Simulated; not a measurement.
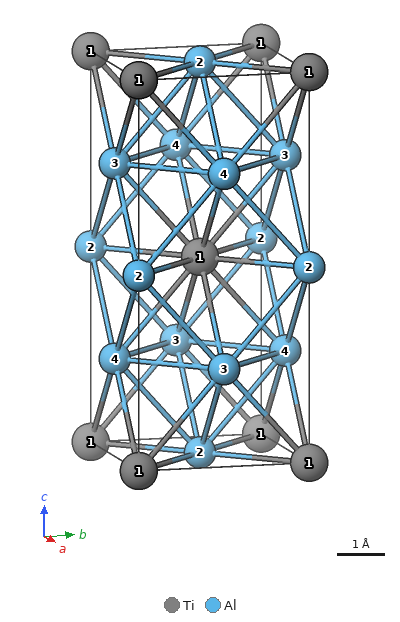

**Figure 1.** The structure as given in the input (ball-and-stick view of the cell 2 times as large as that of the calculation, set on its symmetry axes, seen slightly off an axis; atoms are numbered from 1 in the order of the input).

# TiAl3: band-structure calculation

The run: band-structure calculation of TiAl3 (I4/mmm, 4 atoms in the cell). Method and program: DFT r2SCAN, scalar-relativistic, plane waves, PAW, no spin polarisation.

The structure derives from a Materials Project entry. Figures and captions count atoms from 1; the log counts them from 0 in places.

## Output
```
scf.n_extra_bands = 10 over 11 filled bands (N_el = 21.0): the run solves 21 bands
Engine: dft, aarch64-unknown-linux-gnu
Pseudopotentials: kind: paw
Pseudopotential: Ti, paw, valence charge 12, recommended cutoff 500 eV (meta_gga), Ti.paw
Pseudopotential: Al, paw, valence charge 3, recommended cutoff 500 eV (meta_gga), Al.paw
Functional definition: r2SCAN
  parameter k0 = 0.174
  parameter k1 = 0.065
  parameter a1 = 4.9479
  exchange = r2scan_x(k0 = k0, k1 = k1, a1 = a1)
  correlation = r2scan_c
Crystal: 4 atoms, lattice volume = 62.614 Å³
Basis set: ecut = 500 eV, 1555 PW (Γ), exchange–correlation on 160×160×160 points (64 copies of the dense FFT grid, shifted against one another)
Bands: 21, of which v1, the nominal top of the filled ones, is band 11 counted from 1 (10 counted from 0)
Symmetry: 16 space group operations
Space group: I4/mmm (ITA 139), of the structure as read, at distance tolerance 4.0e-5 Å
k-points: 349 of 4096
Non-local potential: Ti, projectors of the file, l = 0: 3, l = 1: 2, l = 2: 3, l = 3: 1
Non-local potential: Al, projectors of the file, l = 0: 2, l = 1: 2, l = 2: 1
PAW form: soft (Blöchl's): semilocal exchange-correlation on the pseudo side does not see the compensation charge
PAW frozen core: Ti, regenerated for the run's functional (the file was generated under x = pbe(κ = 0.804, μ = 0.2195149727645171), c = pbe(β = 0.06672455060314922))
PAW frozen core: Al, regenerated for the run's functional (the file was generated under x = pbe(κ = 0.804, μ = 0.2195149727645171), c = pbe(β = 0.06672455060314922))
PAW one-centre angular grid: Ti, 590 points (default); XC on 160 Gauss nodes
PAW one-centre angular grid: Al, 302 points (default); XC on 160 Gauss nodes
Initial density: superposition of atomic densities (neutral atoms: chi_scale 0, normalization atom), corrected by the library's trained network
Initial wavefunctions: pseudopotential atomic-orbital guess
Functional: x = r2scan, c = r2scan; τ floored in thin density (d = 2e-4 eV/Å³)
SCF iter   1: F=—  HF=-4127.309576 eV  |F-HF|=—  |Δ(HF+E_count)|=         —  Δρ=1.23e-2  dr2=1.26e-1  dr2_τ=2.75e-2  ethr=1.77e-3  ⟨swp⟩=6.1  Hψ=41214  notcnv=0  defer=51
preconditioner: auto → Kerker (q_TF=auto, 2.274 Å⁻¹)  [metal: Δε(μ)=0.002 eV  Ē_g=8.551 eV  σ=0.100 eV  W_gap=0.01  n_scr=10 (ndim 8)  ℏωp=16.9 eV  f_vac=0.000  D(μ)=1.58/eV (n_scr^D=10)]
SCF iter   2: F=—  HF=-4127.348815 eV  |F-HF|=—  |Δ(HF+E_count)|=   3.92e-2  Δρ=4.71e-3  dr2=1.65e-2  dr2_τ=3.21e-3  ethr=5.99e-4  ⟨swp⟩=3.0  Hψ=16064  notcnv=0  defer=1300
SCF iter   3: F=—  HF=-4127.348044 eV  |F-HF|=—  |Δ(HF+E_count)|=   7.71e-4  Δρ=2.36e-3  dr2=3.26e-3  dr2_τ=7.54e-5  ethr=7.84e-5  ⟨swp⟩=2.0  Hψ=8649  notcnv=0  defer=1300
SCF iter   4: F=—  HF=-4127.348031 eV  |F-HF|=—  |Δ(HF+E_count)|=   1.26e-5  Δρ=2.65e-4  dr2=5.29e-5  dr2_τ=3.45e-6  ethr=1.55e-5  ⟨swp⟩=2.4  Hψ=9222  notcnv=0  defer=1300
SCF iter   5: F=—  HF=-4127.348057 eV  |F-HF|=—  |Δ(HF+E_count)|=   2.55e-5  Δρ=1.04e-4  dr2=8.03e-6  dr2_τ=4.61e-7  ethr=2.52e-7  ⟨swp⟩=2.7  Hψ=8240  notcnv=0  defer=1300
SCF iter   6: F=—  HF=-4127.348055 eV  |F-HF|=—  |Δ(HF+E_count)|=   1.48e-6  Δρ=2.98e-5  dr2=8.20e-7  dr2_τ=2.08e-8  ethr=3.82e-8  ⟨swp⟩=1.0  Hψ=6047  notcnv=0  defer=1300
SCF iter   7: F=-4127.348055 eV  HF=-4127.348055 eV  |F-HF|=4.60e-9  |Δ(HF+E_count)|=   1.12e-7  Δρ=4.01e-6  dr2=1.23e-8  dr2_τ=4.34e-10  ethr=4.76e-10  ⟨swp⟩=8.2  Hψ=37391  notcnv=0
SCF 1 converged in 7 iterations: F = -4127.348055 eV  dr2 = 1.23e-8
  greatest PAW one-centre occupation: 1.001 electrons in one spin orbital (limit 2), on the Ti atom at site 0 (counted from 0), in its partial waves of l = 1
```

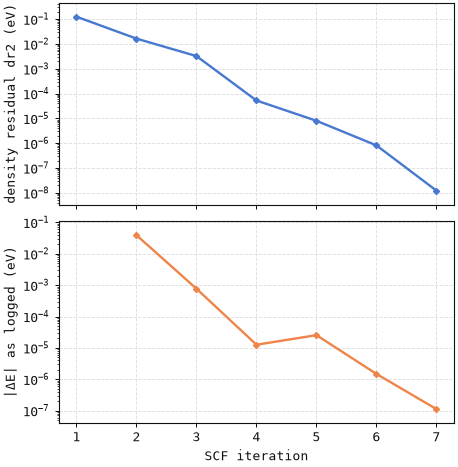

**Figure 2.** Convergence of the self-consistent field: density residual dr2 and size of the energy change against the SCF iteration. The residual falls at every step.

```
NSCF: frozen V_eff on 130 k-points
NSCF: frozen V_eff on 1063 k-points
SCF converged after 7 iterations
Free energy (F): -4127.348055 eV
Harris-Foulkes:  -4127.348055 eV  (|F-HF|=4.60e-9)
Internal energy: -4127.339843 eV  (E = F + TS)
E sigma→0 (E₀):  -4127.343949 eV
Entropy (-TS):   -0.008212 eV (-2.053 meV/atom)
Fermi energy:    9.702986 eV
--- Per-component energies (eV) ---
  E_band       = -166.087955
  E_kinetic    = 345.049878
  E_local      = -1184.073889  (includes V_loc(G=0)·N_el)
  E_nonlocal   = 37.656622
  E_hartree    = 521.301087
  E_xc         = -204.746762
  E_vxc        = -228.342819  (∫ρ·V_xc dr)
  E_paw        = -2477.169195  (= ΣΔE_a)
  E_vpaw       = -191.717578  (= ΣTr[D̂ρ^β])
  E_aug_tail   = 0.000093  (compensation charges beyond the density's cutoff)
  E_vtau       = 12.740978  (kinetic-family band-sum trace: ∫τ·v_τ [+ j·A + Jᵃ·Aᵃ] dr)
  E_ewald      = -1164.923897
  E_core_change = -0.433781  (= ΣΔE_core)
  E_smearing   = -0.008212  (= −TS)
  E_closure    = 0.000000  (closes the sum)
  Σ components = -4127.348055   (vs F -4127.348055, Δ=0.00e0)
--- Forces (eV/Å), atoms counted from 1 ---
  atom   1  Ti    -0.00000000     0.00000000     0.00000000
  atom   2  Al     0.00000000     0.00000000    -0.00000000
  atom   3  Al     0.00000000    -0.00000000     0.00000000
  atom   4  Al     0.00000000     0.00000000     0.00000000
  max |Σ_I F_I| component: 1.73e-18 eV/Å
--- Stress (GPa, compression-positive) ---
       -0.037175       0.000000       0.000000
        0.000000      -0.037175       0.000000
        0.000000      -0.000000      -0.045379
  P = ⅓ Tr σ = -0.0399 GPa (-0.399 kbar)
--- Band table (eV; the first three rows and the last of 349) ---
  k-point 0: bands = ["-49.1375", "-24.3937", "-24.3937", "-24.3262", "-1.0506", "6.7301", "6.8049", "8.2357", "8.3803", "8.3803", "10.5609", "11.4585", "11.4585", "11.8851", "12.5750", "13.7645", "13.7645", "13.7828", "16.6545", "16.8139", "19.1743"]
  k-point 1: bands = ["-49.1374", "-24.3949", "-24.3947", "-24.3261", "-0.9641", "6.7612", "6.8024", "8.1244", "8.1277", "8.3522", "10.1467", "11.5754", "11.6206", "11.7892", "12.7886", "13.7617", "13.9355", "14.1463", "16.8377", "16.9443", "17.8268"]
  k-point 2: bands = ["-49.1371", "-24.3981", "-24.3974", "-24.3256", "-0.7063", "6.6302", "7.0077", "7.5519", "7.8549", "8.2945", "9.3414", "11.6857", "11.8145", "11.8298", "13.0640", "13.7009", "14.6297", "15.0709", "15.8788", "16.9845", "18.1988"]
  k-point 348: bands = ["-49.1375", "-24.3940", "-24.3940", "-24.3296", "0.6680", "1.6193", "7.6447", "8.6424", "8.6424", "9.4177", "10.4803", "10.4803", "10.6896", "12.9176", "14.9677", "16.1703", "16.3155", "16.4329", "16.4329", "17.9240", "17.9240"]
--- Löwdin populations: 4 sites ---
  site symbol       q [e]
     0     Ti     11.4820
     1     Al      3.0921
     2     Al      3.1290
     3     Al      3.1290
  spilling = 0.007998 (of n_electrons = 21.000000)
--- Bader charges: 4 sites ---
  site symbol  charge [e]  shift [e]
     0     Ti      0.9085     0.0002
     1     Al     -0.2836     0.0003
     2     Al     -0.3124     0.0001
     3     Al     -0.3124     0.0001
  estimated error of the sums over rays = 6.7e-4 e
```

## File bader_charges.tsv
```
# site	symbol	x_ang	y_ang	z_ang	partial_charge_e	electrons	volume_ang3	relative_density_drop	shared_charge_e	partial_wave_shift_e
# quadrature_error_electrons = 6.7e-4
0	Ti	0.0000	0.0000	0.0000	0.90849	21.09151	12.17	-	0.90849	0.00019
1	Al	0.0000	0.0000	4.2819	-0.28364	13.28364	16.70	-	-0.28364	0.00035
2	Al	0.0000	1.9120	2.1410	-0.31243	13.31243	16.88	-	-0.31243	0.00008
3	Al	1.9120	0.0000	2.1410	-0.31242	13.31242	16.88	-	-0.31242	0.00008
```

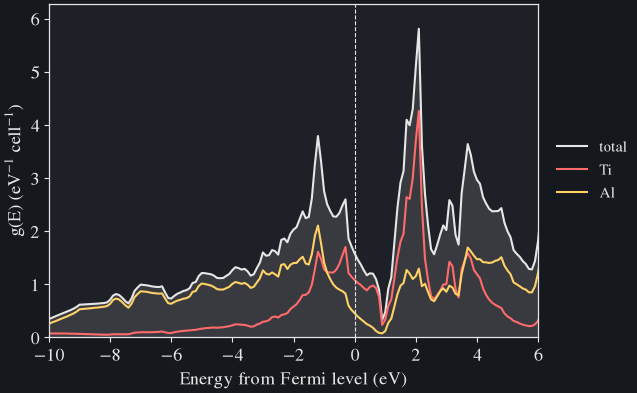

**Figure 3.** Density of states (projected on Löwdin-orthogonalised atomic shells), with energies from the Fermi level. There are states at the Fermi level: a metal at this level of theory.

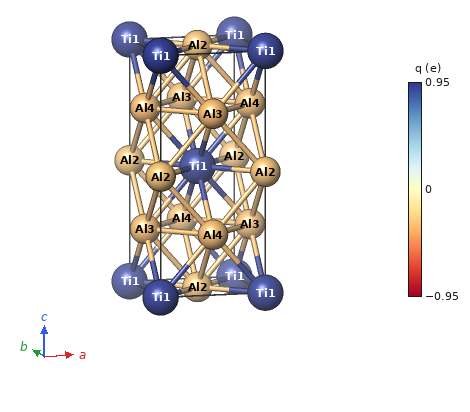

**Figure 4.** Bader charges, as the colour of each atom (ball-and-stick view of the cell 2 times as large as that of the calculation, set on its symmetry axes, seen slightly off an axis; atoms are numbered from 1 in the order of the input). By element: Ti +0.91 and Al −0.31 to −0.28 e.

This output came from the following input.

## Input file
```yaml
crystal:
  lattice:
    - [-1.9120003551, 1.9120003551, 4.2819150371]
    - [1.9120003551, -1.9120003551, 4.2819150371]
    - [1.9120003551, 1.9120003551, -4.2819150371]
  atoms:
    - { symbol: Ti, position: [0.0, 0.0, 0.0] }
    - { symbol: Al, position: [0.5, 0.5, 0.0] }
    - { symbol: Al, position: [0.75, 0.25, 0.5] }
    - { symbol: Al, position: [0.25, 0.75, 0.5] }
basis:
  ecutwfc: 500
kpoints:
  mp_grid: { grid: [16, 16, 16] }
  band_path:
    path:
      - [[0.0, 0.0, 0.0], [0.0, 0.0, 0.5], [0.25, 0.25, 0.25], [0.0, 0.5, 0.0], [0.0, 0.0, 0.0], [0.5, 0.5, -0.5], [0.2998471, 0.7001529, -0.2998471]]
      - [[-0.2998471, 0.2998471, 0.2998471], [0.0, 0.0, 0.0]]
      - [[0.0, 0.0, 0.5], [-0.09969419, 0.09969419, 0.5]]
      - [[0.5, 0.5, -0.09969419], [0.5, 0.5, -0.5]]
    npoints: 14
hamiltonian:
  xc: r2scan
scf:
  occupations: { method: gaussian, width: 0.1 }
  n_extra_bands: 10
output:
  forces: true
  stress: true
  eigenvalues: true
  populations: true
  dos: { projected: true, de: 0.02, nscf_kmesh: { grid: [24, 24, 24] } }
  bader: true
```

Command:
```bash
dft run input.yaml --threads 1 --pin off --max-ram 2560MiB --backend cpu --events-out ev --progress --plain --runs-dir out
```

## Summary

| quantity | value |
| --- | --- |
| outcome | converged |
| space group (tolerance 0.01 Å) | I4/mmm (139) |
| electrons treated | 21 |
| free energy | −4127.3481 eV |
| Fermi energy | 9.703 eV |
| gap on the k-point mesh | none (metallic) |
| pressure | −0.04 GPa |
| largest force (length of the vector) | under 0.001 eV/Å |
| hardware | 1 thread of Arm Neoverse V1, 24 GiB of memory available, shared host |
| wall time | 3.1 min |
| peak memory | 1.4 GiB |
